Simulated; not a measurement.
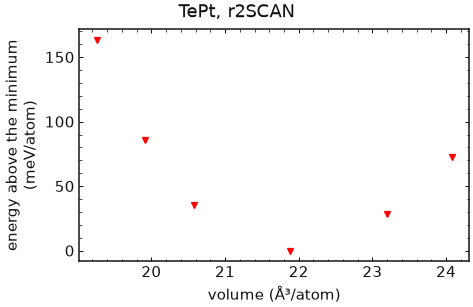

The figure shows the energy above the minimum against volume for TePt, space group P6_3/mmc (No. 194).

Structure:
```xyz
4
Lattice="4.2377 0.0000 0.0000 -2.1188 3.6699 0.0000 0.0000 0.0000 5.6293" Properties=species:S:1:pos:R:3 pbc="T T T"
Te    0.0000    2.4466    1.4073
Te    2.1188    1.2233    4.2219
Pt    0.0000    0.0000    0.0000
Pt    0.0000    0.0000    2.8146
```

Calculation: third-order Birch-Murnaghan fit to density functional energies at scaled volumes of the given relaxed cell, shape and atoms relaxed at each volume (as far as symmetry leaves them free); energies count from the fitted minimum; plane waves with PAW datasets, Γ-centred k mesh. Level: r2SCAN, no spin polarisation.

- wave cutoff: 500 eV
- k mesh: 12×12×8
- occupations: Gaussian
- smearing width: 0.1 eV

The points at volume 21.230 Å³/atom and 22.543 Å³/atom are left out of the plot. What values does the calculation give there?

```
volume (Å³/atom)  energy above the minimum (meV/atom)
          21.230                                  8.3
          22.543                                  7.5
```

Wall times with 4 atoms in the input, where recorded: r2SCAN fixed-volume relaxation (7 runs), 39 to 58 s each; r2SCAN cell relaxation, 84 s. They ran on one thread of Intel Xeon 6975P-C (Granite Rapids). The times give a sense of scale, and aren't a controlled comparison. The hosts were shared, so the times are rough. The program was a development build.
